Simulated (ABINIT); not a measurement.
CdSe: geometry relaxation (part 3 of 3)

Continued. System: CdSe (F-43m, 2 atoms in the cell). Method: Kohn-Sham DFT of a periodic cell, LDA, PseudoDojo NC SR LDA v0.4.1 standard, no spin polarisation (ABINIT 10.8.3); cutoff 1387.78 eV, 6×6×6 k-mesh, fermi-dirac of 0.05 eV. The structure derives from a Materials Project entry.

Geometry of the input (Å; fractional positions):
```
0.0000  3.0703  3.0703
3.0703  0.0000  3.0703
3.0703  3.0703  0.0000
Cd 0.0000  0.0000  0.0000
Se 0.2500  0.2500  0.2500
```

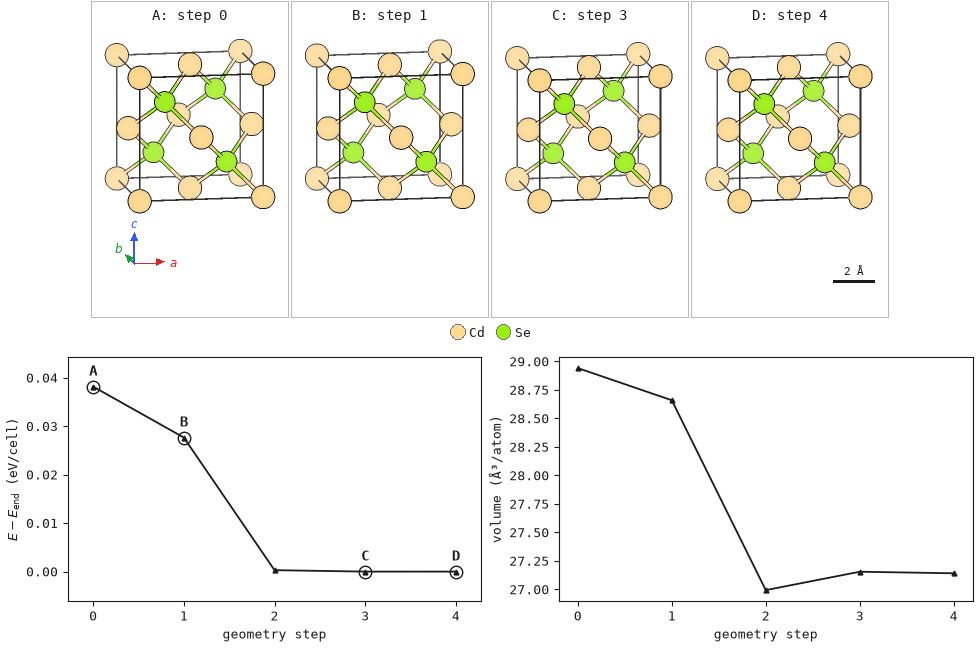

Fig. 1: Frames of the relaxation (ball-and-stick view of the cell 4 times as large as that of the calculation, set on its symmetry axes, seen slightly off an axis) above the curves, on which the letters mark them (steps are counted from 0).

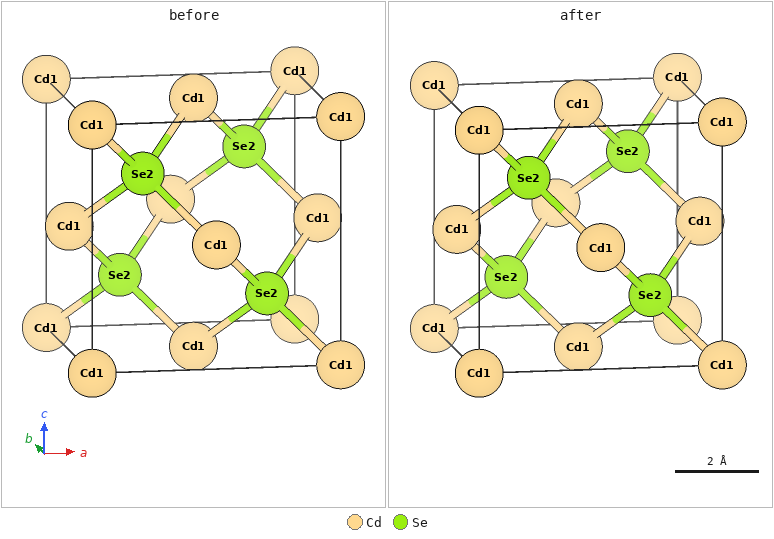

Fig. 2: Before (left) and after (right) the relaxation, at one scale (ball-and-stick view of the cell 4 times as large as that of the calculation, set on its symmetry axes, seen slightly off an axis). The energy falls by 38.2 meV per cell of the calculation in 4 geometry steps. All forces vanish by symmetry, so only the cell relaxes. The atoms keep their places relative to the cell (all moves are under 0.005 Å). The drawn cell changes as follows: a = b = c 6.141 → 6.010 Å (−2.1 %); the volume changes by −6.2 %. Among the contacts that change: Cd1–Se2 2.659 → 2.603 Å. The space group stays F-43m (No. 216). (Atoms are counted from 1 in the order of the input.)

Key numbers

| quantity | value |
| --- | --- |
| outcome | converged |
| space group (tolerance 0.01 Å) | F-43m (216) |
| electrons treated | 36 |
| free energy | −8068.3767 eV |
| Fermi energy | 4.381 eV |
| gap on the k-point mesh | 0.40 eV |
| pressure | 0.00 GPa |
| final volume | 54.28 Å³ |
| largest force (length of the vector) at the end | under 0.001 eV/Å |
| final cell | a = 4.250 Å, b = 4.250 Å, c = 4.250 Å, α = 60.00°, β = 60.00°, γ = 60.00° |
| hardware | 4 threads of Intel Xeon (Granite Rapids), 16 GiB of memory available, shared host |
| wall time | 2.1 min (CPU time 8.4 min) |
| peak memory | 0.48 GiB |
